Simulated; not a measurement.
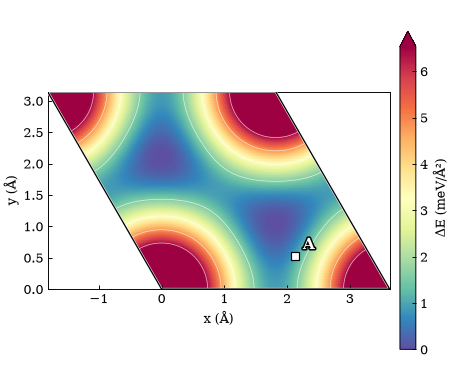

A bilayer of two ZrBrN sheets, the upper one turned by 180 degrees about the normal (12 atoms in the cell). The upper layer of a bilayer is slid over the lower one; relaxed at each slide: nothing; the origin of the map has Br7 above Br6; the distance between the facing planes is held at 3.23 Å. Places are given modulo a cell vector. The map is drawn in real space over the plane of the slide. The grid has 6 × 6 points; 7 points were computed and 29 follow by symmetry. All energies are given in meV/Å² relative to the lowest grid point. At a held distance the lowest stacking need not be the one that binds best once the distance relaxes. Theory: DFT PBE+D3(BJ), scalar-relativistic, plane waves, PAW. Settings: cutoff 420 eV, k-mesh 9×9×1, gaussian smearing 0.05 eV, no spin polarisation.

The picture shows a smooth colour map with a few white contour lines, the outline of one cell of the plane, one colour for all values above the top of the scale, the point A. Between grid points the surface is interpolated.

Is A at rest? If not, where is it pushed?

Answer. A, at (4/6, 1/6) of the cell vectors, is not a stationary point. The computed force is 0.039 eV/Å in the plane, pointing up and left in the picture (components −0.034 and 0.019 eV/Å, for the cell of 11.44 Å², or 3.4 meV/Å² for each Å).

Timing: the run behind this (12 atoms in its input) took 6.5 min of wall time on one thread of Intel Xeon Platinum 8375C (Ice Lake). The command was `dft run input.yaml --threads 1 --pin off --max-ram 3072MiB --backend cpu --events-out ev --progress --plain --runs-dir out`. The host was shared with other jobs. The program was a development build.
